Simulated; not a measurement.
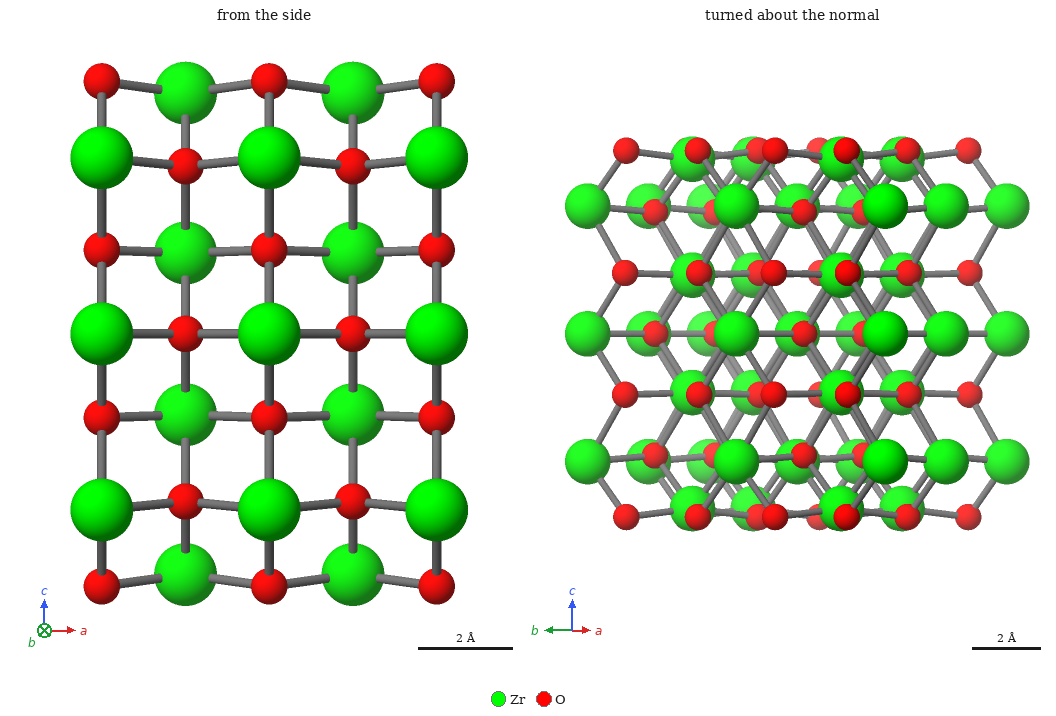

A ball-and-stick picture of a periodic slab, seen from the side and turned about the normal. The surface normal points up in side views; the vacuum is left out. 2×2 cells are drawn in the plane, with atoms at the edges repeated.

The cell holds 7 Zr, 14 O. The slab was cut from bulk ZrO2 (Fm-3m).

Question: With which atoms do the two faces end?

Answer: The top face ends in O and Zr, the bottom face in O and Zr. The two faces are alike.

Question: How thick is it?

Answer: About 11 Å from the lowest to the highest atom.

Question: Write the layer sequence, upper face first.

Answer: Seven planes: ZrO2 / ZrO2 / ZrO2 / ZrO2 / ZrO2 / ZrO2 / ZrO2.

Question: Give the Miller indices of the face.

Answer: (1 1 0).

All computed values are from DFT r2SCAN, scalar-relativistic, plane waves, PAW. Settings: plane waves up to 500 eV, a 7×5×1 mesh of k-points, Gaussian smearing of 0.05 eV, no spin polarisation.

Question: How far below the vacuum level of the top face are the band edges?

Answer: The valence edge lies 5.13 eV below it (ionisation potential) and the conduction edge 1.75 eV (electron affinity). These are Kohn-Sham band edges, only estimates of the true removal and addition energies, and on cut faces they can belong to dangling-bond states in place of the bulk bands.

The model was built from a structure based on an entry of the Crystallography Open Database, from which, or from its relaxed cell, a slab was cut. The atoms were relaxed in a fixed cell with DFT r2SCAN, scalar-relativistic, plane waves, PAW.

The r2SCAN relaxation behind this (21 atoms in its input) took 3.5 min (wall time) on 2 threads of Intel Xeon 6975P-C (Granite Rapids), with a peak memory of 1.9 GiB. Launch command: `dft run input.yaml --threads 2 --pin off --max-ram 5120MiB --backend cpu --events-out ev --progress --plain --runs-dir out`. The host was shared with other jobs. The program was a development build.
